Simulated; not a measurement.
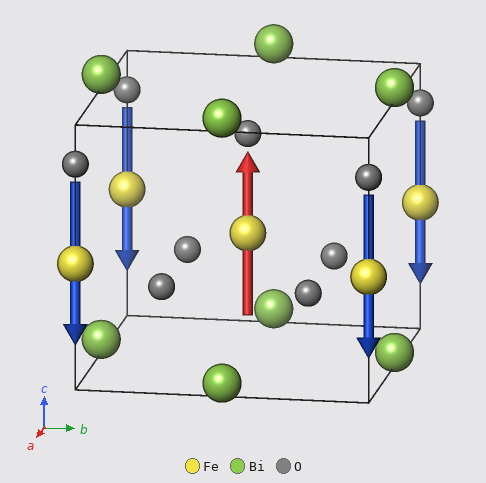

The figure gives a spheres-only picture of the atoms, viewed slightly off an axis. The edges of the simulation cell are marked. Arrows are the site magnetic moments above 0.25 μB (those induced on non-metal atoms are left out); longer means larger, and red and blue are up and down (without spin-orbit coupling the axis itself is arbitrary).

This is the state reached for FeBiO3. Theory: DFT PBE+D3(BJ), scalar-relativistic, plane waves, PAW. Numerical settings: wavefunction cutoff 420 eV, a 6×6×6 k-point grid, Gaussian smearing of 0.02 eV, collinear spins.

> Classify the order and state the moments.

Antiferromagnetic (within this cell). Site moments: 1 Fe +3.4 μB and 1 Fe −3.4 μB. The net spin moment of the whole cell is 0.0 μB.

The structure was taken from a structure listed in the Materials Project. The atoms were relaxed in a fixed cell with the program, DFT PBE+D3(BJ), scalar-relativistic, plane waves, PAW.

Cost: the PBE+D3(BJ) relaxation behind this (10 atoms in its input) took 3.8 min (wall time) on 2 threads of Arm Neoverse V2, with a peak memory of 0.79 GiB. The host was shared with other jobs. The program was a development build.
